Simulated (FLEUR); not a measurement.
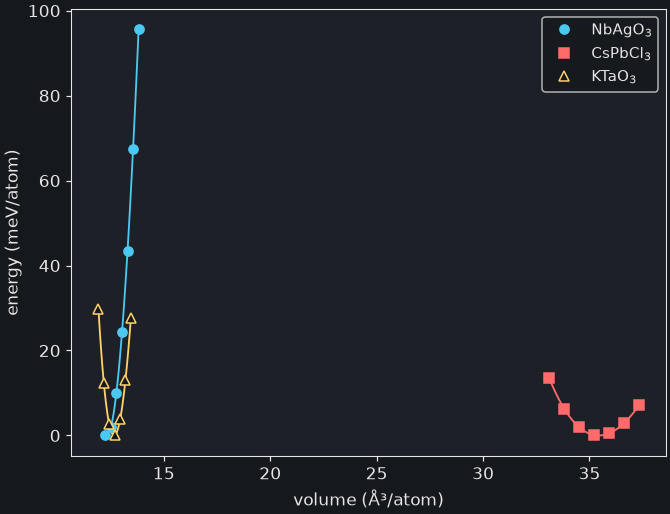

The figure shows the energy against volume, with one curve for each compound, for CsPbCl₃, KTaO₃ and NbAgO₃ (all in space group Pm-3m (No. 221)).

Method: all-electron LAPW DFT, no spin polarisation; energies at scaled volumes of the given cell, shape and fractions fixed, counted from the fit's minimum, third-order Birch-Murnaghan fit (FLEUR MaX-R8.1 (later development tree)). Level: PBEsol.

occupations Fermi–Dirac; smearing width 0.05 eV; potentials all electron.

Settings that differ: NbAgO3: k mesh 7×7×7; CsPbCl3: k mesh 5×5×5; KTaO3: k mesh 7×7×7.

> Order the curves by fitted equilibrium volume, smallest first.

NbAgO₃ 12.315, KTaO₃ 12.662, CsPbCl₃ 35.435 Å³/atom.

> Order the curves by fitted bulk modulus, smallest first.

CsPbCl₃ 24.9, KTaO₃ 200.9, NbAgO₃ 204.6 GPa.

Caveats: spin-orbit coupling left out, heavy elements (CsPbCl3).
